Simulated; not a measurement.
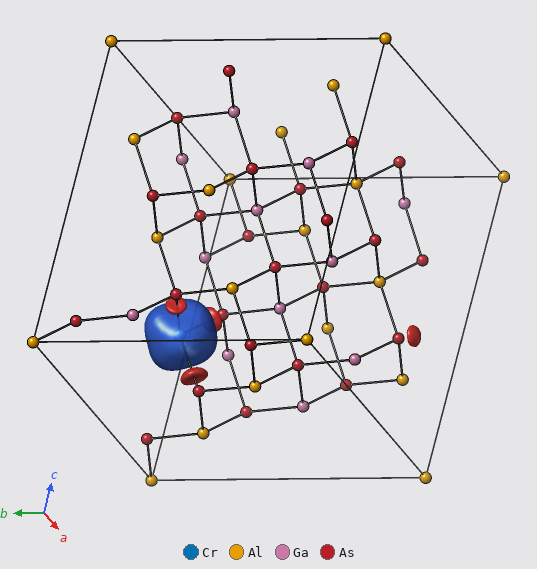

Figure. Al₁₁CrGa₁₂As₂₄ (cell with a defect). Isosurfaces of the magnetisation density (up minus down) at +0.03 (blue) and −0.03 e/Å³ (red), seen at an oblique angle. Sticks mark near contacts.

Spin-polarised.

Theory: DFT PBE, scalar-relativistic, plane waves, PAW.

In a PAW calculation such maps are meaningful between the atoms, not at the nuclei.

```
Cr Al Ga As
1.0
     6.08577   -5.85604    6.62391
     6.08577    5.85604   -6.62391
    -6.08577    8.19845    6.62391
Cr Al Ga As
1 11 12 24
Direct
  0.49848 0.75155 0.25003
  0.83342 0.08339 0.24959
  0.33272 0.83253 0.49881
  0.66629 0.16610 0.49881
  0.16658 0.91688 0.74990
  0.49965 0.24973 0.74938
  0.99953 0.99969 0.99922
  0.16619 0.41616 0.24959
  0.00005 0.50029 0.50034
  0.83301 0.58331 0.74990
  0.33317 0.33405 0.99989
  0.66584 0.66672 0.99989
  0.74953 0.87449 0.62401
  0.08365 0.20832 0.62535
  0.58372 0.95835 0.87513
  0.91678 0.29141 0.87513
  0.41763 0.04231 0.12550
  0.75034 0.37505 0.12539
  0.25040 0.12459 0.37499
  0.41702 0.54169 0.62535
  0.25106 0.62583 0.87689
  0.08320 0.70787 0.12550
  0.58382 0.45902 0.37544
  0.91642 0.79162 0.37544
  0.18710 0.96850 0.15559
  0.52062 0.30311 0.15615
  0.02054 0.05238 0.40601
  0.35363 0.38546 0.40601
  0.85352 0.13547 0.65563
  0.18769 0.46932 0.65701
  0.68700 0.21897 0.90597
  0.85304 0.63554 0.15615
  0.68362 0.71878 0.40240
  0.52017 0.80211 0.65563
  0.02027 0.55214 0.90611
  0.35397 0.88584 0.90611
  0.93794 0.84316 0.78111
  0.27168 0.17710 0.78181
  0.77160 0.92690 0.03159
  0.10469 0.25999 0.03159
  0.60509 0.00865 0.28073
  0.93828 0.34393 0.28221
  0.43824 0.09308 0.53133
  0.60472 0.51014 0.78181
  0.43954 0.59542 0.03496
  0.27208 0.67565 0.28073
  0.77170 0.42716 0.53196
  0.10480 0.76026 0.53196
```

Which atoms carry the moments, and with what signs?

The spin density sits on Cr: +2.8 μB in one cell of 48 atoms, with smaller moments on other sites: As (up to −0.06 μB): a single local moment. The cell of the calculation (48 atoms) carries 3.0 μB of net spin moment.

Cost: the PBE relaxation behind this (48 atoms in its input) took 5.5 min of wall time on 4 threads of Intel Xeon 6975P-C (Granite Rapids), with a peak memory of 7.2 GiB. Command: `dft run input.yaml --threads 4 --pin off --max-ram 10240MiB --backend cpu --events-out ev --progress --plain --runs-dir out`. The host was shared, and the program was a development build.
